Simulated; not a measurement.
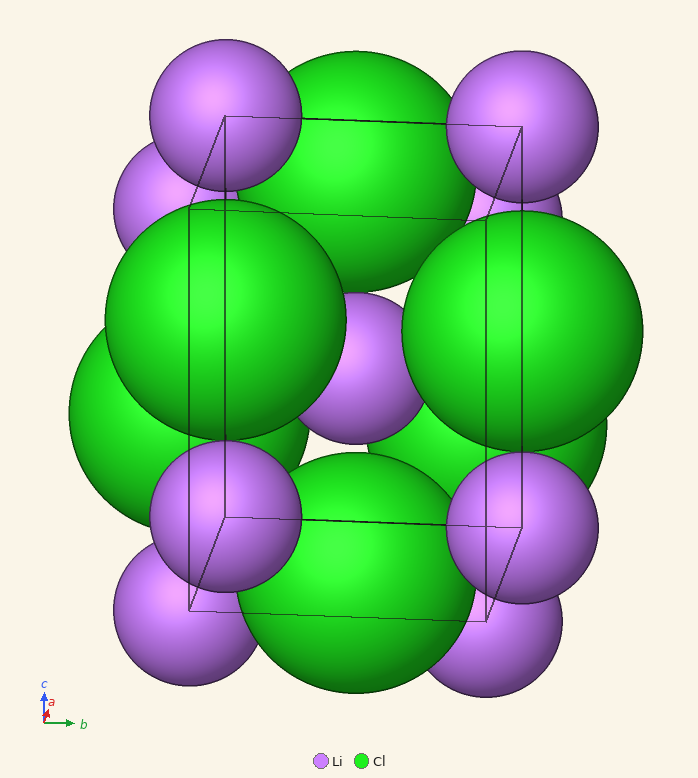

A space-filling rendering, viewed from a general direction. One conventional unit cell is framed, with atoms on its boundary repeated.

It has the composition LiCl. The lattice is body-centred tetragonal and the space group I4mm (No. 107). One cell contains 2 Li, 2 Cl, 4 atoms in all. The neighbours of Li are six Cl in an octahedral arrangement. Cl is surrounded by six Li in an octahedral arrangement.

It goes back to a structure as deposited in the Crystallography Open Database. The cell was then strained or its atoms displaced on purpose. It was run through an electronic-structure code as a DFT input.

The run behind this (2 atoms in its input) needed 3.3 s of wall time on one thread (processor not recorded). The program was a development build.
